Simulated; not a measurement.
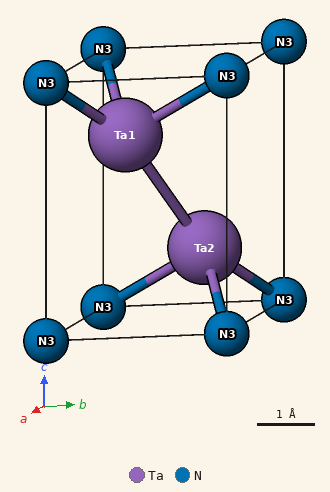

**Figure 1.** The structure (ball-and-stick view of the cell of the calculation, seen slightly off an axis; atoms are numbered from 1 in the order of the input). An atom can appear more than once, as a periodic image.

# Mending a single-point calculation on Ta2N

System: Ta2N (3 atoms in the cell).
Method of the first run: DFT, PBE, plane waves, PAW.

The structure derives from a Materials Project entry. Text and figures count atoms from 1; the logs count them from 0 in places.

### Input file, the first run
```yaml
crystal:
  lattice:
    - [3.2561970625, 0.0, 0.0]
    - [-1.6280985312, 2.8199493758, 0.0]
    - [0.0, 0.0, 4.6377955369]
  atoms:
    - { symbol: Ta, position: [0.6666666667, 0.3333333333, 0.7449050326] }
    - { symbol: Ta, position: [0.3333333333, 0.6666666667, 0.2550949674] }
    - { symbol: "N", position: [0.0, 0.0, 0.0] }
basis:
  ecutwfc: 420
kpoints:
  mp_grid: { grid: [18, 18, 10] }
hamiltonian:
  xc: pbe
scf:
  occupations: { method: gaussian, width: 0.15 }
  max_iter: 75
output:
  forces: true
  eigenvalues: true
  stress: true
magnetization:
  spin_polarized: 2.5
```

Command:
```bash
dft run input.yaml --threads 2 --pin off --max-ram 5120MiB --backend cpu --events-out ev --progress --plain --runs-dir out
```

Hardware: 2 threads of AMD EPYC (Zen 5), 32 GiB of memory available, shared host.

### Output (the first run)
```
Error: YAML parse error: error: line 24 column 19: invalid boolean (strict mode expects true/false)
  --> <input>:24:19
   |
22 |   stress: true
23 | magnetization:
24 |   spin_polarized: 2.5
   |                   ^ invalid boolean (strict mode expects true/false)
```

> Diagnose this run and give a change of the input that cures it.

This input holds a deliberate fault: a value of the wrong type (`magnetization.spin_polarized`). The program refused the input: “YAML parse error: error: line 24 column 19: invalid boolean (strict mode expects true/false) --> <input>:24:19 | 22 | stress: true 23 | magnetization: 24 | spin_polarized: 2.5 | ^ invalid boolean (strict mode expects true/false)”

A run of the same system that converges differs from this input as follows (lines with − go, lines with + come):
```diff
-  max_iter: 75
-magnetization:
-  spin_polarized: 2.5
```

### Output, shortened to warnings, some set-up lines, iterations and results (the second run)
```
Basis set: ecut = 420 eV, 831 PW (Γ), exchange–correlation on 48×48×64 points (8 copies of the dense FFT grid, shifted against one another)
Symmetry: 12 space group operations
k-points: 330 of 3240
Initial density: superposition of atomic densities (neutral atoms: chi_scale 0, normalization atom), corrected by the library's trained network
[...]
SCF iter   1: F=—  HF=-20250.673518 eV  |F-HF|=—  |Δ(HF+E_count)|=         —  Δρ=5.07e-3  dr2=1.18e-2  ethr=1.77e-3  ⟨swp⟩=5.0  Hψ=29076  notcnv=0
SCF iter   2: F=—  HF=-20250.672562 eV  |F-HF|=—  |Δ(HF+E_count)|=   9.56e-4  Δρ=3.32e-3  dr2=6.37e-3  ethr=3.79e-5  ⟨swp⟩=1.1  Hψ=9282  notcnv=0
SCF iter   3: F=—  HF=-20250.671710 eV  |F-HF|=—  |Δ(HF+E_count)|=   8.52e-4  Δρ=9.04e-4  dr2=7.28e-4  ethr=2.05e-5  ⟨swp⟩=2.0  Hψ=8846  notcnv=0
SCF iter   4: F=—  HF=-20250.671556 eV  |F-HF|=—  |Δ(HF+E_count)|=   1.55e-4  Δρ=2.08e-4  dr2=1.44e-5  ethr=2.35e-6  ⟨swp⟩=2.1  Hψ=9259  notcnv=0
SCF iter   5: F=—  HF=-20250.671571 eV  |F-HF|=—  |Δ(HF+E_count)|=   1.59e-5  Δρ=6.36e-5  dr2=2.63e-6  ethr=4.64e-8  ⟨swp⟩=2.1  Hψ=10173  notcnv=0
SCF iter   6: F=—  HF=-20250.671571 eV  |F-HF|=—  |Δ(HF+E_count)|=   4.43e-7  Δρ=1.88e-5  dr2=1.74e-7  ethr=8.50e-9  ⟨swp⟩=2.2  Hψ=8963  notcnv=0
SCF iter   7: F=-20250.671571 eV  HF=-20250.671571 eV  |F-HF|=1.15e-9  |Δ(HF+E_count)|=   7.66e-9  Δρ=3.75e-6  dr2=4.01e-9  ethr=3.23e-10  ⟨swp⟩=4.9  Hψ=23475  notcnv=0
SCF 1 converged in 7 iterations: F = -20250.671571 eV  dr2 = 4.01e-9
SCF converged after 7 iterations
Free energy (F): -20250.671571 eV
Harris-Foulkes:  -20250.671571 eV  (|F-HF|=1.15e-9)
Internal energy: -20250.659158 eV  (E = F + TS)
E sigma→0 (E₀):  -20250.665364 eV
Entropy (-TS):   -0.012413 eV (-4.138 meV/atom)
Fermi energy:    18.633043 eV
--- Per-component energies (eV) ---
  E_band       = -205.705309
  E_kinetic    = 859.608167
  E_local      = -1294.445390  (includes V_loc(G=0)·N_el)
  E_nonlocal   = 72.952635
  E_hartree    = 442.328656
  E_xc         = -496.582806
  E_vxc        = -483.985833  (∫ρ·V_xc dr)
  E_paw        = -16919.889759  (= ΣΔE_a)
  E_vpaw       = -244.493127  (= ΣTr[D̂ρ^β])
  E_aug_tail   = 0.000396  (compensation charges beyond the density's cutoff)
  E_ewald      = -2914.631056
  E_smearing   = -0.012413  (= −TS)
  E_closure    = 0.000000  (closes the sum)
  Σ components = -20250.671571   (vs F -20250.671571, Δ=0.00e0)
--- Forces (eV/Å), atoms counted from 1 ---
  atom   1  Ta    -0.00000000     0.00000000     0.91266082
  atom   2  Ta     0.00000000    -0.00000000    -0.91266082
  atom   3  N      0.00000000     0.00000000     0.00000000
  max |Σ_I F_I| component: 2.78e-17 eV/Å
--- Stress (GPa, compression-positive) ---
      -17.612644       0.000000      -0.000000
        0.000000     -17.612644      -0.000000
       -0.000000      -0.000000       3.674140
  P = ⅓ Tr σ = -10.5170 GPa (-105.170 kbar)
```

### The two runs side by side

```tsv
quantity	the first run	the second run
outcome	refused	converged
free energy per atom (eV)	–	−6750.2239
gap on the mesh (eV)	–	0.00
pressure (GPa)	–	−10.52
volume per atom (Å³)	–	14.20
largest force (eV/Å)	–	0.913
SCF iterations	–	7
irreducible k-points	–	330
plane waves at Γ	–	831
```

Notes on the second run: Spin–orbit coupling is left out, which matters for Ta. The cell holds an odd number of electrons but the run has no spin polarisation.
